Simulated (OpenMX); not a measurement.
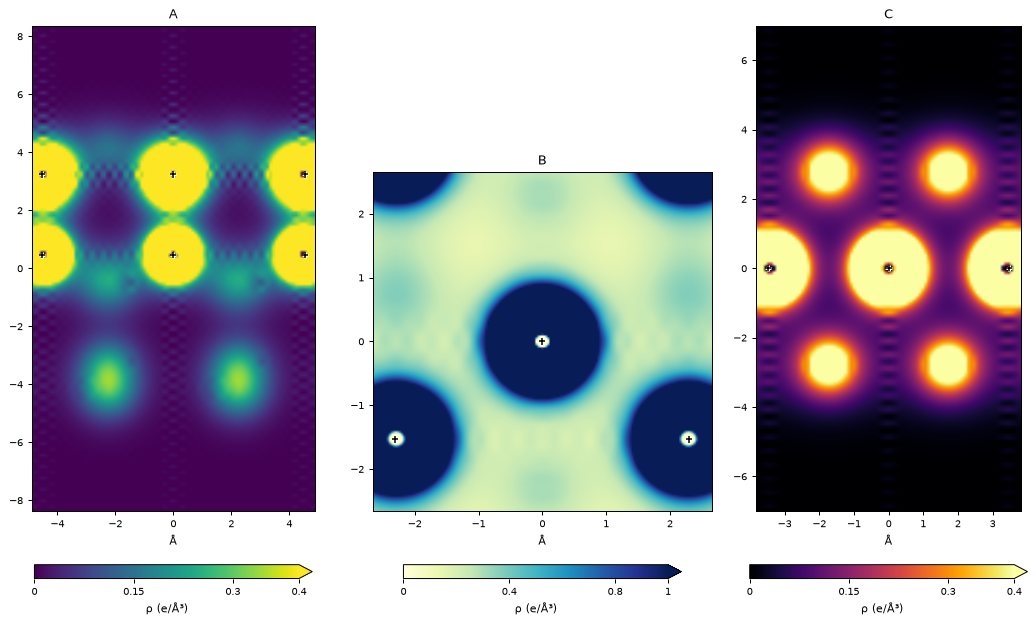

The valence electron density of 3 systems, each on a plane through atoms (crosses mark nuclei in the plane).

Theory: OpenMX 3.8.5, Kohn-Sham DFT of a periodic cell, PBE, OpenMX 2013 PBE set.

System 1: Pb (slab), the (11̄0) plane of the calculation cell, a cut from vacuum to vacuum. 

System 2: CdTe (slab), the (010) plane of the calculation cell, a cut from vacuum to vacuum. Not relaxed (largest force component 0.8 eV/Å).

```yaml
crystal:
  lattice:
    - [4.53255, 0.00000, 0.00000]
    - [-2.26628, 3.92531, 0.00000]
    - [0.00000, 0.00000, 23.32683]
  atoms:
    - { symbol: Te, position: [0.00000, 0.00000, 0.32152] }
    - { symbol: Cd, position: [0.33333, 0.66667, 0.36118] }
    - { symbol: Te, position: [0.33333, 0.66667, 0.48017] }
    - { symbol: Cd, position: [0.66667, 0.33333, 0.51983] }
    - { symbol: Te, position: [0.66667, 0.33333, 0.63882] }
    - { symbol: Cd, position: [0.00000, 0.00000, 0.67848] }
```

System 3: AgRh, the (110) plane of the conventional cell. Space group P-6m2; a structure from a database of computed crystals, not necessarily the ambient phase; computed pressure about 32 GPa in this cell.

```cif
data_structure
_symmetry_space_group_name_H-M 'P 1'
_symmetry_Int_Tables_number 1
_cell_length_a 2.6617
_cell_length_b 2.6617
_cell_length_c 4.6080
_cell_angle_alpha 90.000
_cell_angle_beta 90.000
_cell_angle_gamma 120.000
_cell_volume 28.27
loop_
_atom_site_label
_atom_site_type_symbol
_atom_site_fract_x
_atom_site_fract_y
_atom_site_fract_z
_atom_site_occupancy
Ag1 Ag 0.00000 0.00000 0.50000 1
Rh1 Rh 0.66667 0.33333 0.00000 1
```

Q: Which map belongs to which system?

A: Panel A is system 2, CdTe: the plane holds Cd and Te. Cd–Te (2.78 Å): the density is about 0.34 e/Å³ at the midpoint. Panel B is system 3, AgRh: the plane holds Ag and Rh. Ag–Rh (2.77 Å): ρ at the midpoint is about 0.29 e/Å³. Panel C is system 1, Pb: the plane holds Pb.

Time and hardware: 3 timed runs behind this (PBE single point; inputs of 2 to 6 atoms) took 94 s to 5.5 min of wall time each, on one thread of various Arm Neoverse and Intel Xeon processors. Launch command of the longest: `openmx CdTe.dat -nt 1 > CdTe.std`. The hosts were shared with other jobs.
